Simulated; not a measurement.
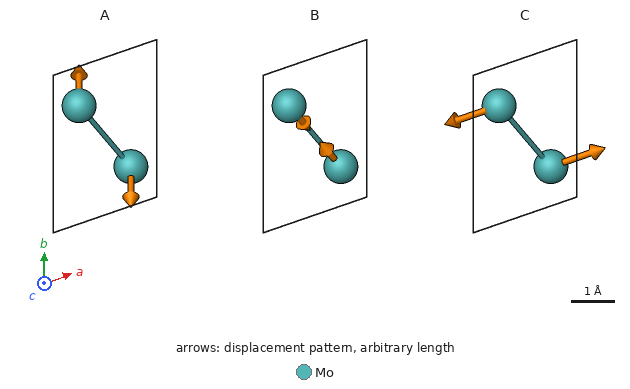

Three modes of crystalline Mo at the zone centre of a doubled cell, in no order. The orange arrows are the displacements of the atoms (eigenvector over the root of the mass), of arbitrary overall length and sign. A ball-and-stick model of the cell of the calculation, seen along the c axis.

The calculation used DFT r2SCAN, scalar-relativistic, plane waves, PAW. Set-up: plane-wave cutoff 500 eV; k-point mesh 24 × 24 × 24; occupations gaussian; smearing width 0.15 eV; no spin polarisation.

Question: Order them from the lowest to the highest frequency (imaginary ones first).

Answer: C (44 cm⁻¹), B (223 cm⁻¹), A (270 cm⁻¹). C, non-degenerate: All motion is along a of the drawn cell; atoms of one kind move against one another, with no net shift of their sublattice. B, non-degenerate: All motion is along [1 −1 −1] of the drawn cell; atoms of one kind move against one another, with no net shift of their sublattice. A, non-degenerate: All motion is along [0 1 −1] of the drawn cell; atoms of one kind move against one another, with no net shift of their sublattice. The crystal is metallic in this run.

The r2SCAN phonon run behind this took 9.2 min of wall time on 2 threads of Intel Xeon 6975P-C (Granite Rapids), with a peak memory of 3.4 GiB. The command was `dft run input.yaml --threads 2 --pin off --max-ram 5120MiB --backend cpu --events-out ev --progress --plain --runs-dir out`. The host was shared, and the program was a development build.
